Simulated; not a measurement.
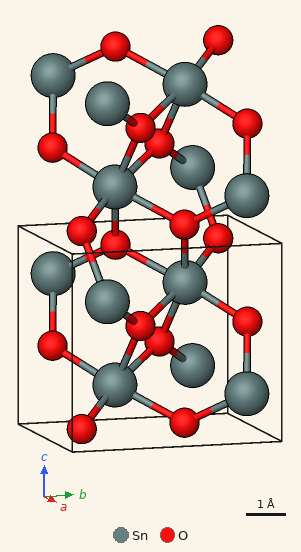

Reference structure: solid SnO$_{2}$ (set up in Pbcn). Style: ball-and-stick. Shown: the cell of the calculation, repeated 1 × 1 × 2 with one cell outlined, slightly off an axis.

The calculation used an electronic-structure code, DFT LDA, scalar-relativistic, plane waves, PAW. Settings: plane-wave cutoff 420 eV; k-point mesh 6 × 6 × 6; occupations gaussian; smearing width 0.02 eV; no spin polarisation.

The variant: Uniaxial strain along c, −2.0 %, is applied. The a and b axes and the atoms are relaxed.

### What is the effect?

Cell: a 4.703 → 4.755 Å (+1.1 %), b 5.695 → 5.706 Å (+0.2 %), c 5.204 → 5.100 Å (−2.0 %). Volume −0.7 %. The largest moves relative to the cell, 0.022 Å, are those of Sn atoms. Largest moves by element: Sn 0.022 Å, O 0.013 Å. Some distances before and after: O–Sn 2.053 → 2.039 Å, O–Sn 2.095 → 2.102 Å, O–Sn 2.022 → 2.018 Å. The space group stays Pbcn (No. 60). The energy rises by 3.3 meV per atom. The pressure goes from 0.0 to 1.5 GPa. The principal stresses (compression positive) are 4.6 GPa along c and none across it.

Drawn alike, the variant:

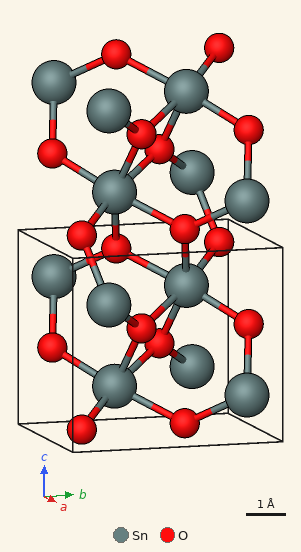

Wall time of the runs with 12 atoms in the input, where recorded: LDA single point, 13 s; LDA cell relaxation, 2.1 min. They ran on 2 threads of Arm Neoverse V2. This isn't a like-for-like benchmark. The hosts were shared, so the times are rough. The program was a development build.
